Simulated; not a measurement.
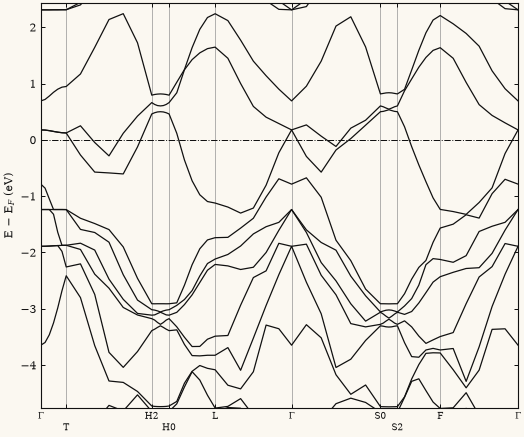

Band structure. Energies are counted from the Fermi level. The path runs straight from each named point to the next. The path has few k points, so lines between them are rough.

Q: Which Bravais lattice do the labels of the path belong to?

A: A rhombohedral lattice: the path Γ–T–H2–H0–L–Γ–S0–S2–F–Γ runs through the special points of its Brillouin zone.

The input:

```
crystal:
  lattice:
    - [1.634978, 2.831858, 0.0]
    - [-1.634978, 2.831858, 0.0]
    - [0.0, -1.887905, 8.477845]
  atoms:
    - { symbol: Nb, position: [0.374, 0.374, 0.122] }
    - { symbol: Nb, position: [0.626, 0.626, 0.878] }
    - { symbol: S, position: [0.23, 0.23, 0.69] }
    - { symbol: S, position: [0.77, 0.77, 0.31] }
    - { symbol: C, position: [0.0, 0.0, 0.0] }
  symmetry: { tolerance: 0.0003 }
kpoints:
  mp_grid: { grid: [10, 10, 10], shift: [0, 0, 0] }
  band_path:
    path:
      - [0.0, 0.0, 0.0]
      - [0.0, 0.0, 0.5]
      - [0.3250684, -0.3250684, 0.5]
      - [0.3250684, -0.3498632, 0.1749316]
      - [0.5, 0.0, 0.0]
      - [0.0, 0.0, 0.0]
      - [0.3374658, -0.3374658, 0.0]
      - [0.3250684, -0.3374658, 0.3374658]
      - [0.0, -0.5, 0.5]
      - [0.0, 0.0, 0.0]
    npoints: 6
magnetization:
  spin_polarized: false
scf:
  occupations: { method: fermi_dirac }
  lower_state_search: "off"
  max_iter: 200
hamiltonian:
  pseudopotentials: { kind: paw }
  xc: pbe
basis:
  ecutwfc: 420
  fft_grid_basis: typed
output:
  forces: true
  stress: true
  eigenvalues: true
  bader: true
  populations: true
  elf: true
  write_potential: true
  volumetric_format: npy
  dos:
    e_range: [-12, 8]
    de: 0.05
    projected: { site_lists: { C: [C], Nb: [Nb], S: [S] } }
checkpoint:
  read: saved_state
```

Q: Metal, semiconductor or insulator?

A: A metal: bands cross the Fermi level along this path.

Q: By band count a gap could open at this filling. What closes it?

A: The last band that the electron count would fill rises to 0.53 eV above the Fermi level between S0 and S2, leaving holes there, and the next band dips to 0.28 eV below it between T and H2, holding electrons: an overlap of 0.82 eV.

Q: Which levels at F lie nearest to the Fermi level?

A: At F the nearest levels lie 1.24 eV below and 1.64 eV above the Fermi level.

The atoms aren't at rest in this cell (largest force 3.6 eV/Å), so the relaxed material can differ. The cell is at 18 GPa in this functional.

Timing: the run behind this (5 atoms in its input) needed 54 s on one thread (processor not recorded). The program was a development build.
